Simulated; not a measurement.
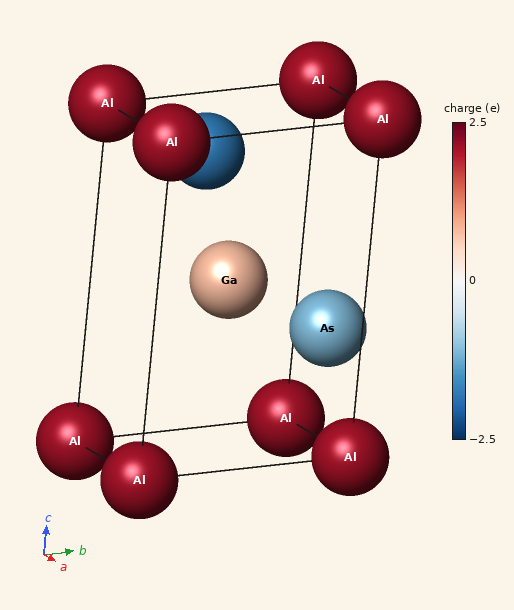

Spheres-only representation of a periodic structure, projected slightly off an axis. The frame is the cell (the run's own, in a reduced setting); atoms at its boundary are shown with their periodic copies. The atoms of this AlGaAs2 cell are coloured by their Bader charge.

All computed values are from DFT r2SCAN, scalar-relativistic, plane waves, PAW. Settings: plane-wave cutoff 500 eV, k-points about 0.15 Å⁻¹ apart, Gaussian smearing of 0.02 eV, no spin polarisation.

### Which element is the most positive, and which the most negative?

Most positive: Al; most negative: As. Charges: about Al +2.1 e; Ga +0.8 e; As -1.8 to -1.1 e.

The structure comes from a structure listed in the Materials Project. Earlier steps of the study may have refined or changed the cell and positions. A calculation with the program used it as input.

Time and hardware: a run of the r2SCAN single point behind this (4 atoms in its input) took 3.1 min of wall time on one thread of Intel Xeon 6975P-C (Granite Rapids), with a peak memory of 1.6 GiB. The host was shared, so the time is rough. The program was a development build.
